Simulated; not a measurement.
System: InP3.

```
In P
1.0
     3.71499   -2.14485   -3.27938
    -3.71499   -2.14485   -3.27938
     0.00000    4.28970   -3.27938
In P
2 6
Cartesian
  0.0240 0.0935 -7.1205
  0.1227 -0.0168 -2.6846
  1.9993 -1.2646 -3.8429
  -0.0382 2.3102 -3.7917
  -2.0315 -1.1252 -3.8865
  -2.1392 1.2319 -6.0428
  2.0879 1.0988 -5.9372
  -0.0251 -2.3277 -6.0463
```

Space group P1; changed on purpose from its base cell (all atoms moved at random (sigma 0.06 A a component)); not relaxed (largest force 0.9 eV/Å).

These are results of DFT PBEsol, scalar-relativistic, plane waves, PAW, not measurements.

Question: What can the converged valence pseudo-density and electron localisation function tell about the bonding?

Answer: In–P (2.58 Å): ρ is about 0.43 e/Å³ halfway; the ELF peaks at about 0.90 in the valence shell of P, 0.7 Å from its nucleus, and is about 0.55 at the midpoint.
In–P (2.70 Å): the density is about 0.35 e/Å³ at the midpoint; the ELF peaks at about 0.95 in the valence shell of P, 0.7 Å from its nucleus, and is about 0.55 at the midpoint.

Question: Does the calculation give a band gap?

Answer: It has no gap at the Fermi level in this calculation.

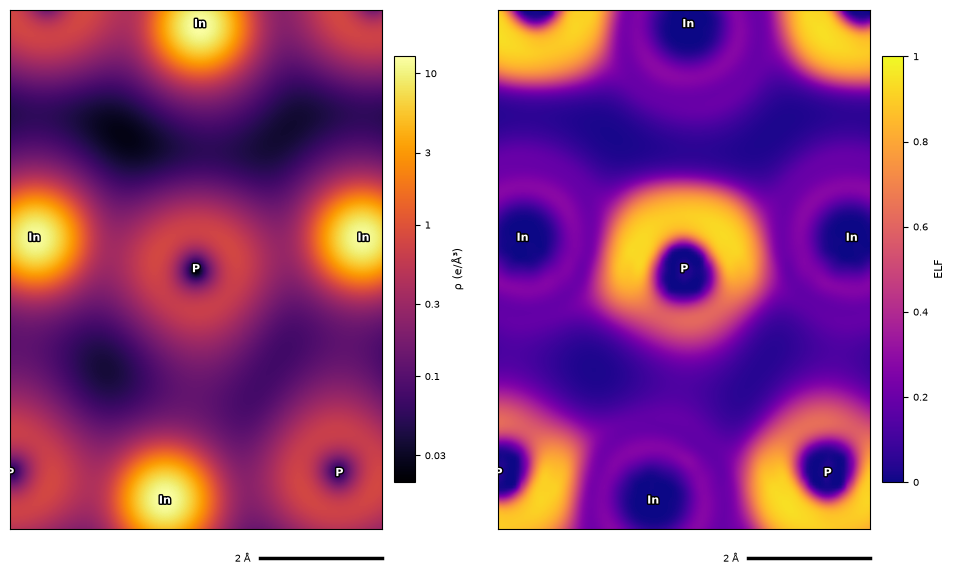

Computed valence pseudo-density and electron localisation function on the (101̄) plane of the conventional cell, in this order. 

Core electrons are frozen (PAW), and the valence fields are smoothed inside the atomic spheres.

Timing: the PBEsol single point behind this (8 atoms in its input) needed 12 s (wall time) on 2 threads of AMD EPYC 9R45 (Zen 5), with a peak memory of 0.71 GiB. Launch command: `dft run input.yaml --threads 2 --pin off --max-ram 5120MiB --backend cpu --events-out ev --progress --plain --runs-dir out`. The host was shared, and the program was a development build.
